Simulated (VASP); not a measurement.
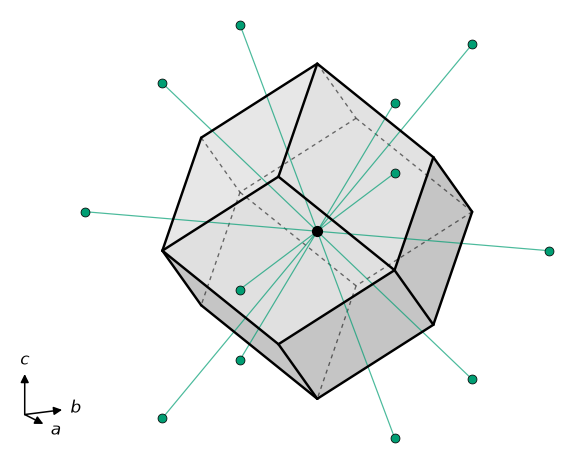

Crystal: ZrO, an entry of the Crystallography Open Database, as set up for an electronic-structure calculation. The Wigner–Seitz cell of the crystal's lattice, with lines to the lattice points that define its faces. The drawing is computed from the coordinates (standard cell, symmetry found to 0.002 Å).

a = 4.620 Å, b = 4.620 Å, c = 4.620 Å, α = 90.00°, β = 90.00°, γ = 90.00°; space group No. 225, Fm-3m.

> Describe the polyhedron.

A rhombic dodecahedron: 12 faces (12 with 4 edges), 24 edges, 14 vertices. Its volume is that of the primitive cell, 24.7 Å³.

> Which lattice vectors do the faces bisect?

```tsv
example	length (Å)	faces	edges of each	area (Å²)
1/2 a + 1/2 b	3.27	12	4	3.8
```

Run time: the PBE single point behind this (2 atoms in its input) took 13 s (wall time) on one MPI rank of Intel Xeon Platinum 8488C (Sapphire Rapids). The command was `mpirun -np 1 vasp_std > vasp.out`. The host was shared, so the time is rough.
